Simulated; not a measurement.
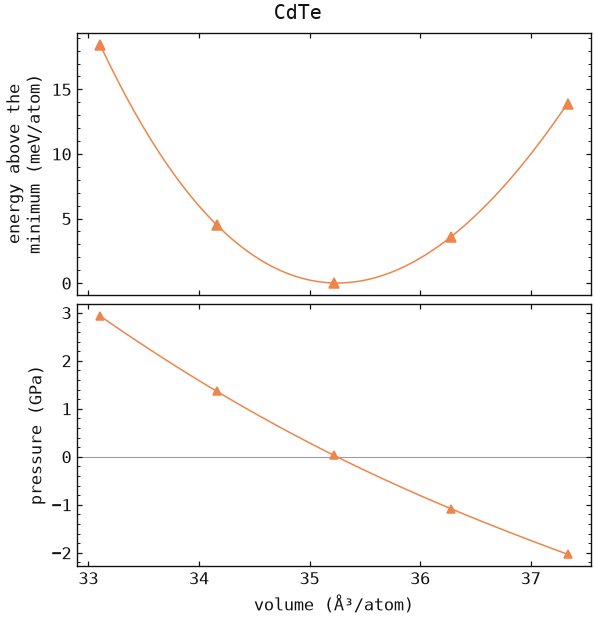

Energy above the minimum and pressure against volume for CdTe, space group F-43m (No. 216).

A third-order Birch–Murnaghan fit gives V0 = 35.25 Å³/atom, B0 = 40.3 GPa and B′ = 4.6. The energy above the minimum is 18.4 meV/atom at volume 33.107 Å³/atom and 13.9 meV/atom at 37.333 Å³/atom; the lowest computed point is at volume 35.220 Å³/atom (0.0 meV/atom), and no other minimum shows. The pressure falls from 2.93 GPa at volume 33.107 Å³/atom to −2.03 GPa at 37.333 Å³/atom, and changes sign near 35.2 Å³/atom.

How it was computed, with an electronic-structure code: third-order Birch-Murnaghan fit to density functional energies at scaled volumes of the given relaxed cell, shape and atoms relaxed at each volume (as far as symmetry leaves them free); energies count from the fitted minimum; plane waves with PAW datasets, Γ-centred k mesh. Level: r2SCAN, no spin polarisation.

- wave cutoff: 500 eV
- k mesh: 8×8×8
- occupations: Gaussian
- smearing width: 0.02 eV

Cell as given: a = 4.636 Å, b = 4.636 Å, c = 4.636 Å, α = 60.00°, β = 60.00°, γ = 60.00°; 2 atoms.

Wall times with 2 atoms in the input, where recorded: r2SCAN single point (4 runs), 11 to 12 s each; r2SCAN cell relaxation, 71 s. They ran on one thread of Arm Neoverse V1. The times give a sense of scale, and aren't a controlled comparison. The hosts were shared, so the times are rough. The program was a development build.
